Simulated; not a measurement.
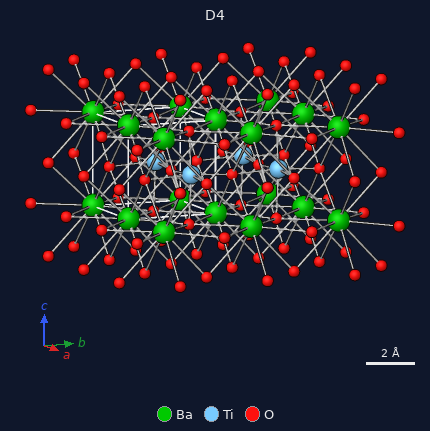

Solid BaTiO$_{3}$ (set up in Amm2), relaxed (cell and atoms) with several dispersion corrections. The picture shows the result with D4. Style: ball-and-stick. Shown: the cell of the calculation, repeated 2 × 2 × 1 with one cell outlined, slightly off an axis.

Computed with an electronic-structure code: PBEsol, built-in PAW. Settings: plane-wave cutoff 420 eV; k-point mesh 7 × 7 × 7; occupations fermi-dirac; smearing width 0.05 eV; no spin polarisation; cell and atoms relaxed; force threshold 0.01 eV/Å.

| dispersion correction | volume (Å³/atom) | a (Å) | b (Å) |
| --- | --- | --- | --- |
| D4 | 12.513 | 3.942 | 3.984 |
| none | 12.685 | 3.950 | 4.007 |
| D3(BJ) | ? | ? | ? |
| D3(BJ)-ATM | 12.387 | 3.937 | 3.966 |

> One row is withheld. What does the calculation give there?

With D3(BJ) the volume is the smallest of the series, below D3(BJ)-ATM (12.387). The calculation gives 12.345 Å³/atom (a = 3.935 Å, b = 3.961 Å). In order of volume: D3(BJ) < D3(BJ)-ATM < D4 < none; the spread is 2.8 %.

Cost: 4 timed runs behind this (inputs of 5 atoms) needed 76 to 91 s of wall time each, on 2 threads of Arm Neoverse V1. Among them: PBEsol+D4 cell relaxation, 76 s; PBEsol cell relaxation, 91 s. The times give a sense of scale, and aren't a controlled comparison. The hosts were shared, so the times are rough. The program was a development build.
